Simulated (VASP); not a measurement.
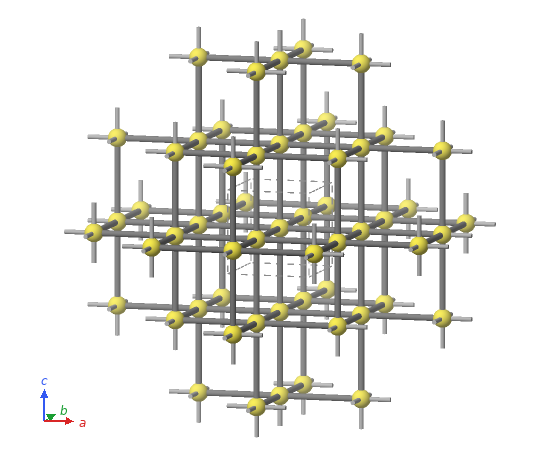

The picture shows a finite piece of the underlying net of a crystal structure, nodes on the atoms' positions. Nodes are coloured by topological kind. Edges to nodes outside the piece are drawn as stubs.

### What net is this?

A uninodal 6-connected, three-periodic net. It is the pcu net, known from NaCl, ReO3 and the B-X framework of perovskite.

### Give point symbol and coordination sequence.

4^12.6^3, sequence 6, 18, 38, 66, 102, 146.

Where the net comes from. RbMnF₃ (space group Pm-3m, No. 221). Coordinates: a cell listed in the Materials Project, as set up for an electronic-structure calculation. Bonds are taken as F–Mn below 2.4 Å; Rb is left out of the net, as the electropositive filling of the structure. Simplification: prune 0- and 1-connected atoms, fold 2-connected ones into links. Mn is a 6-connected node. F becomes part of the edges.

Cost: the PBE single point behind this (5 atoms in its input) needed 92 s (wall time) on one MPI rank of Intel Xeon Platinum 8259CL (Skylake/Cascade Lake). Launch command: `mpirun -np 1 vasp_std > vasp.out`. The host was shared with other jobs.
